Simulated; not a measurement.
Cell and atoms:

```
Mo
1.0
     3.04774    0.00000    0.00000
     0.00000    3.04774    0.00000
     0.00000    0.00000    3.04774
Mo
2
Direct
  0.00000 0.00000 0.00000
  0.50000 0.50000 0.50000
```

### Give a crystallographic description of this input.

The element is molybdenum. The lattice is body-centred cubic and the space group Im-3m (No. 229). Its structure type: body-centred cubic (W type). The cell holds two atoms. The Mo atoms are each bonded to eight Mo in a cubic arrangement at 2.64 Å. Some metal-metal contacts may not be counted. The bonds build a three-dimensional framework.

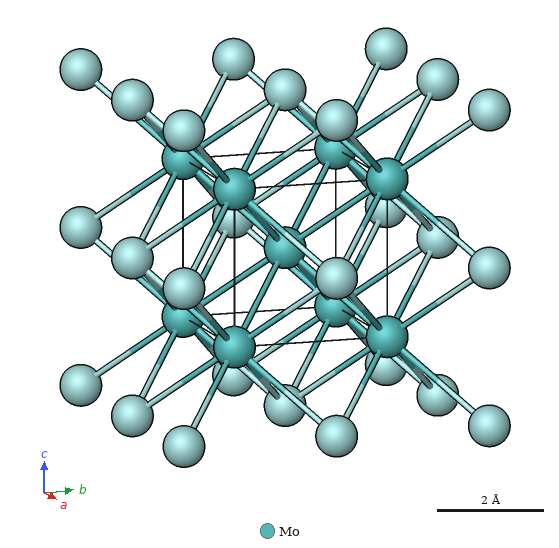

Figure: ball-and-stick view slightly off an axis. One conventional unit cell is framed, with atoms on its boundary repeated. Every bond is drawn to its end, so some atoms lie outside the box, in fainter colours.

Starting structure: a structure as deposited in the Crystallography Open Database. The cell was then strained or its atoms displaced on purpose. The program was used for an electronic-structure calculation on it.

At this level of theory the cell isn't at rest (compressed, at 26 GPa), so its distances can differ from those at equilibrium, the more so the softer the solid.

The PBEsol single point behind this took 0.82 s (wall time) on one thread of Intel Xeon Platinum 8259CL (Skylake/Cascade Lake), with a peak memory of 0.31 GiB. The command was `dft run input.yaml --threads 1 --pin off --max-ram 2560MiB --backend cpu --events-out ev --progress --plain --runs-dir out`. The host was shared, so the time is rough. The program was a development build.
